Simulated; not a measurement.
**Run report: Zn24O25, geometry relaxation (part 1 of 3)**

Zn24O25 (defect cell, 49 atoms in the cell), computed with DFT PBE, scalar-relativistic, plane waves, PAW, no spin polarisation.

The structure derives from a Materials Project entry. It belongs to a series of runs on one base structure; here: O interstitial, charge +0, atoms relaxed at the host's cell.

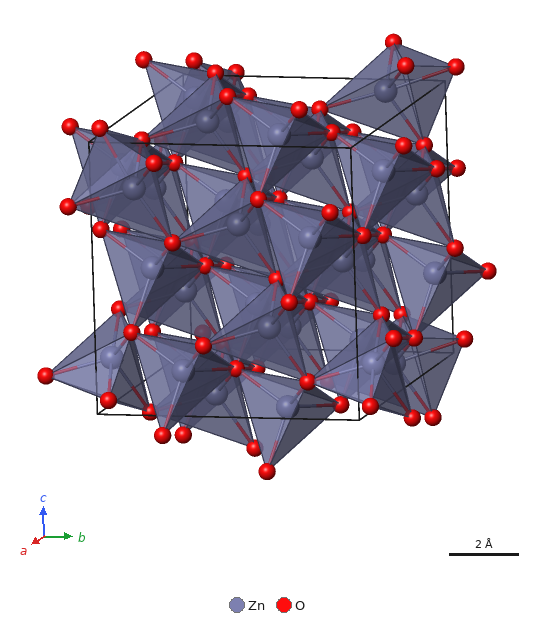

The input geometry (polyhedral view of the cell of the calculation, seen slightly off an axis; polyhedra are completed across the faces of the cell).

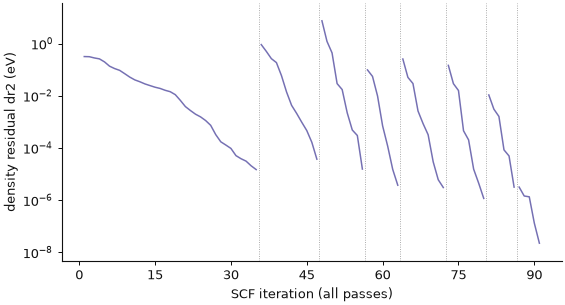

Convergence of the self-consistent field: density residual dr2 against the SCF iteration. The dotted lines part the SCF passes of the relaxation: geometry steps, rejected trials and re-solves on a re-selected basis. The 8 passes take 5 to 35 iterations each, 91 in all.

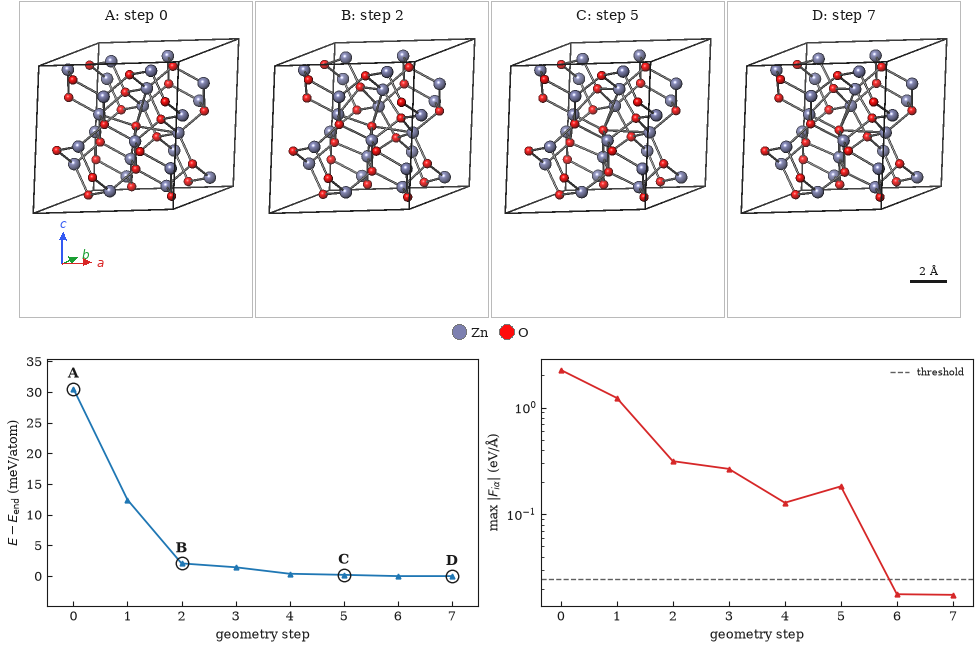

Frames of the relaxation (ball-and-stick view of the cell of the calculation (origin shifted), seen slightly off an axis) above the curves, on which the letters mark them (the first geometry is step 0 here and step 1 in the log).

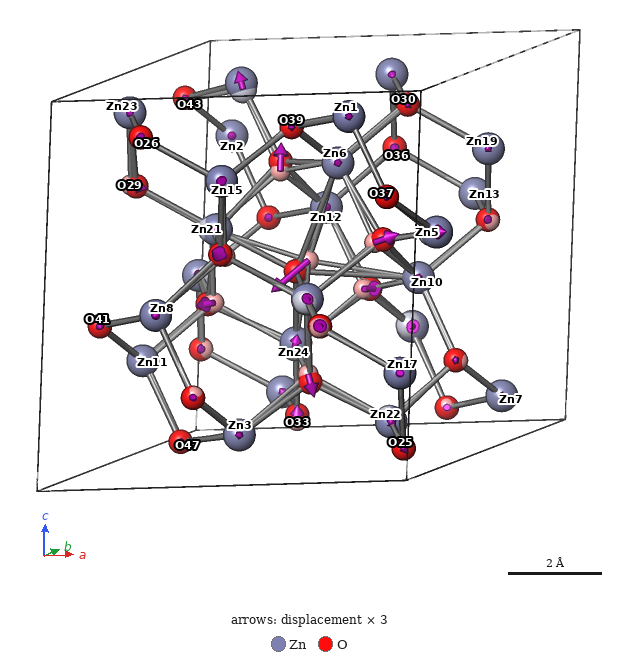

Start (faint) and end (solid) with the displacements as pink arrows, magnified 3 times (ball-and-stick view of the cell of the calculation (origin shifted), seen slightly off an axis). O49 moves most: 0.37 Å. By element the largest moves are O 0.37 Å, Zn 0.14 Å. The cell doesn't change. Distances before and after: Zn18–O49 2.189 → 1.936 Å, Zn10–O49 2.445 → 2.649 Å, Zn18–O32 1.999 → 2.106 Å, Zn18–O27 1.999 → 2.097 Å. Among the angles that change: Zn6–O49–Zn24 170.9° → 154.2°, O45–Zn21–O49 59.9° → 76.2°, O42–Zn6–O45 110.3° → 123.7°. After 7 geometry steps the energy has fallen by 30.6 meV per atom. The largest force component goes from 2.3 to 0.018 eV/Å. (Atoms are counted from 1 in the order of the input.)

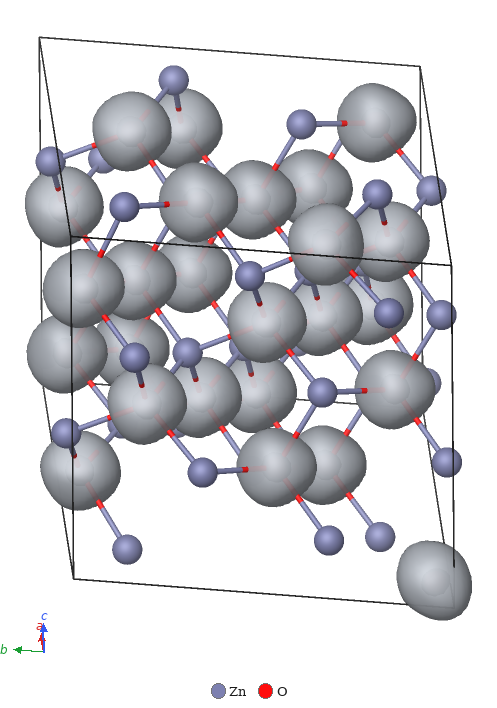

Isosurface of the ELF at 0.65 (grey), seen at an oblique angle. Only the valence region is drawn (cores and ρ < 0.01 e/Å³ removed). Sticks mark near contacts. The outline is the calculation cell. Values along some short contacts: Zn–O (1.94 Å): the ELF is about 0.30 at the midpoint. Zn–O (1.98 Å): the ELF is about 0.25 at the midpoint. The plotted fields are those of the smooth pseudo-waves, so they aren't physical inside the PAW spheres.

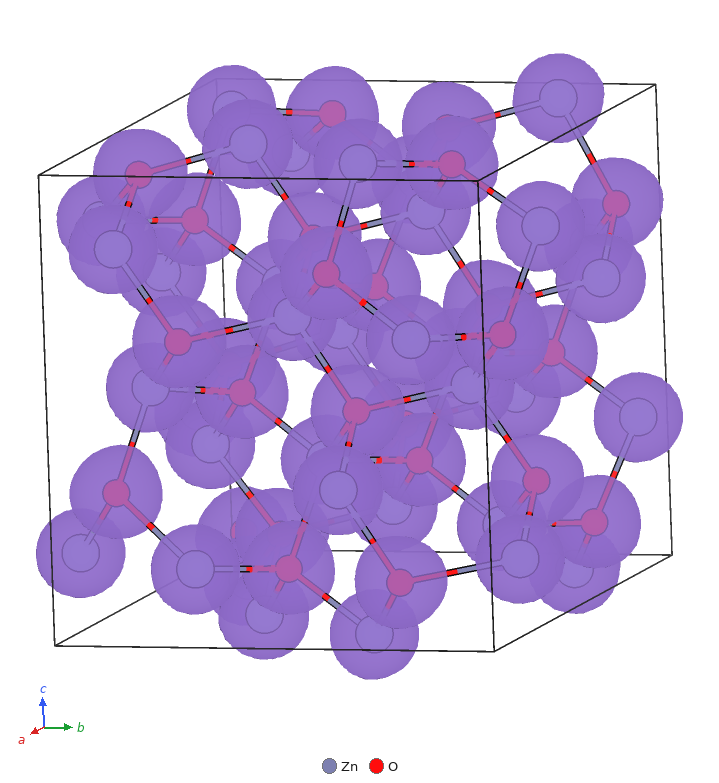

Isosurface of the valence charge density (pseudo) at 0.8 e/Å³ (purple), seen slightly off an axis. Sticks mark near contacts. The outline is the calculation cell. At this value the density breaks into separate islands; it holds about 75 % of the electrons treated as valence. It is pinched off along the Zn–O (1.94 Å), Zn–O (1.98 Å), Zn–O (2.02 Å) and Zn–O (2.10 Å) contacts. On the grid the lowest density along these lines, outside the cores, is 0.65 e/Å³ (Zn–O, 1.94 Å), 0.59 e/Å³ (Zn–O, 1.98 Å), 0.53 e/Å³ (Zn–O, 2.02 Å) and 0.45 e/Å³ (Zn–O, 2.10 Å).

The input and output of the run follow.

Input
```yaml
crystal:
  lattice:
    - [-3.2793907958, 5.6800714764, 5.2932332175]
    - [-3.2793907959, -5.6800714763, 5.2932332175]
    - [6.5587815918, -1.0e-10, 5.2932332175]
  atoms:
    - { symbol: Zn, position: [0.3335348034, 0.6668681368, 0.5002014701] }
    - { symbol: Zn, position: [0.6668681368, 0.5002014701, 0.3335348034] }
    - { symbol: Zn, position: [0.0002014701, 0.8335348034, 0.6668681368] }
    - { symbol: Zn, position: [0.1668681368, 0.5002014701, 0.8335348034] }
    - { symbol: Zn, position: [0.5002014701, 0.8335348034, 0.1668681368] }
    - { symbol: Zn, position: [0.1668681368, 0.0002014701, 0.3335348034] }
    - { symbol: Zn, position: [0.5002014701, 0.3335348034, 0.6668681368] }
    - { symbol: Zn, position: [0.8335348034, 0.6668681368, 0.0002014701] }
    - { symbol: Zn, position: [0.8335348034, 0.1668681368, 0.5002014701] }
    - { symbol: Zn, position: [0.3335348034, 0.1668681368, 0.0002014701] }
    - { symbol: Zn, position: [0.6668681368, 0.0002014701, 0.8335348034] }
    - { symbol: Zn, position: [0.0002014701, 0.3335348034, 0.1668681368] }
    - { symbol: Zn, position: [0.3335348034, 0.5002014701, 0.1668681368] }
    - { symbol: Zn, position: [0.6668681368, 0.3335348034, 0.0002014701] }
    - { symbol: Zn, position: [0.0002014701, 0.6668681368, 0.3335348034] }
    - { symbol: Zn, position: [0.1668681368, 0.3335348034, 0.5002014701] }
    - { symbol: Zn, position: [0.5002014701, 0.6668681368, 0.8335348034] }
    - { symbol: Zn, position: [0.1668681368, 0.8335348034, 0.0002014701] }
    - { symbol: Zn, position: [0.5002014701, 0.1668681368, 0.3335348034] }
    - { symbol: Zn, position: [0.8335348034, 0.5002014701, 0.6668681368] }
    - { symbol: Zn, position: [0.8335348034, 0.0002014701, 0.1668681368] }
    - { symbol: Zn, position: [0.3335348034, 0.0002014701, 0.6668681368] }
    - { symbol: Zn, position: [0.6668681368, 0.8335348034, 0.5002014701] }
    - { symbol: Zn, position: [0.0002014701, 0.1668681368, 0.8335348034] }
    - { symbol: O, position: [0.4599018632, 0.7932351966, 0.6265685299] }
    - { symbol: O, position: [0.7932351966, 0.6265685299, 0.4599018632] }
    - { symbol: O, position: [0.1265685299, 0.9599018632, 0.7932351966] }
    - { symbol: O, position: [0.2932351966, 0.6265685299, 0.9599018632] }
    - { symbol: O, position: [0.6265685299, 0.9599018632, 0.2932351966] }
    - { symbol: O, position: [0.2932351966, 0.1265685299, 0.4599018632] }
    - { symbol: O, position: [0.6265685299, 0.4599018632, 0.7932351966] }
    - { symbol: O, position: [0.9599018632, 0.7932351966, 0.1265685299] }
    - { symbol: O, position: [0.9599018632, 0.2932351966, 0.6265685299] }
    - { symbol: O, position: [0.4599018632, 0.2932351966, 0.1265685299] }
    - { symbol: O, position: [0.7932351966, 0.1265685299, 0.9599018632] }
    - { symbol: O, position: [0.1265685299, 0.4599018632, 0.2932351966] }
    - { symbol: O, position: [0.4599018632, 0.6265685299, 0.2932351966] }
    - { symbol: O, position: [0.7932351966, 0.4599018632, 0.1265685299] }
    - { symbol: O, position: [0.1265685299, 0.7932351966, 0.4599018632] }
    - { symbol: O, position: [0.2932351966, 0.4599018632, 0.6265685299] }
    - { symbol: O, position: [0.6265685299, 0.7932351966, 0.9599018632] }
    - { symbol: O, position: [0.2932351966, 0.9599018632, 0.1265685299] }
    - { symbol: O, position: [0.6265685299, 0.2932351966, 0.4599018632] }
    - { symbol: O, position: [0.9599018632, 0.6265685299, 0.7932351966] }
    - { symbol: O, position: [0.9599018632, 0.1265685299, 0.2932351966] }
    - { symbol: O, position: [0.4599018632, 0.1265685299, 0.7932351966] }
    - { symbol: O, position: [0.7932351966, 0.9599018632, 0.6265685299] }
    - { symbol: O, position: [0.1265685299, 0.2932351966, 0.9599018632] }
    - { symbol: O, position: [0.0694444444, 0.0694444444, 0.0694444444] }
  host:
    lattice:
      - [3.2793907959, 0.0, 0.0]
      - [-1.6396953979, 2.8400357382, 0.0]
      - [0.0, 0.0, 5.2932332175]
    atoms:
      - { symbol: Zn, position: [0.6666666667, 0.3333333333, 0.5006044103] }
      - { symbol: Zn, position: [0.3333333333, 0.6666666667, 0.0006044103] }
      - { symbol: O, position: [0.6666666667, 0.3333333333, 0.8797055897] }
      - { symbol: O, position: [0.3333333333, 0.6666666667, 0.3797055897] }
basis:
  ecutwfc: 420
  xc_grid: 2
kpoints:
  mp_grid: { grid: [2, 2, 2], shift: [0.5, 0.5, 0.5] }
hamiltonian:
  xc: pbe
scf:
  occupations: { method: gaussian, width: 0.01 }
output:
  forces: true
  stress: false
  eigenvalues: true
  charged_corrections:
    defect_position: [0.06944444, 0.06944444, 0.06944444]
    epsilon: [[10.5527, 0.0, 0.0], [0.0, 10.5527, 0.0], [0.0, 0.0, 11.5861]]
  write_density: true
  write_potential: true
  elf: true
  volumetric_format: npy
relax:
  adjacent_minimum: "off"
  f_tol: 0.025
  max_steps: 45
```

Run as:
```bash
dft run input.yaml --threads 4 --pin off --max-ram 6144MiB --backend cpu --events-out ev --progress --plain --runs-dir out
```

The program's output
```
Engine: dft, aarch64-unknown-linux-gnu
Pseudopotentials: kind: paw
Pseudopotential: Zn, paw, valence charge 12, recommended cutoff 420 eV (normal), Zn.paw
Pseudopotential: O, paw, valence charge 6, recommended cutoff 420 eV (normal), O.paw
Functional definition: PBE
  parameter kappa = 0.804
  parameter beta = 0.06672455060314922
  exchange = pbe_x(kappa = kappa, mu = beta*pi^2/3)
  correlation = pbe_c(beta = beta)
Crystal: 49 atoms, lattice volume = 591.588 Å³
Basis set: ecut = 420 eV, 11543 PW (Γ), exchange–correlation on 120×120×120 points (8 copies of the dense FFT grid, shifted against one another)
Bands: 268, of which v1, the nominal top of the filled ones, is band 219 counted from 1 (218 counted from 0)
Symmetry: 3 space group operations
Space group: R3 (ITA 146), of the structure as read, at distance tolerance 8.4e-5 Å
k-points: 2 of 8 (time reversal used)
Non-local potential: Zn, projectors of the file, l = 0: 2, l = 1: 2, l = 2: 3, l = 3: 1
Non-local potential: O, projectors of the file, l = 0: 2, l = 1: 2, l = 2: 1
PAW form: soft (Blöchl's): semilocal exchange-correlation on the pseudo side does not see the compensation charge
PAW one-centre angular grid: Zn, 590 points (default); XC on 64 Gauss nodes
PAW one-centre angular grid: O, 110 points (default); XC on 64 Gauss nodes
Initial density: superposition of atomic densities (neutral atoms: chi_scale 0, normalization atom), corrected by the library's trained network
Initial wavefunctions: pseudopotential atomic-orbital guess
Functional: x = pbe(κ = 0.804, μ = 0.2195149727645171), c = pbe(β = 0.06672455060314922)
```

Cost: the PBE relaxation behind this (49 atoms in its input) took 3.9 min (wall time) on 4 threads of Arm Neoverse V1, with a peak memory of 1.7 GiB. The machine was shared, so the time is rough. The program was a development build.
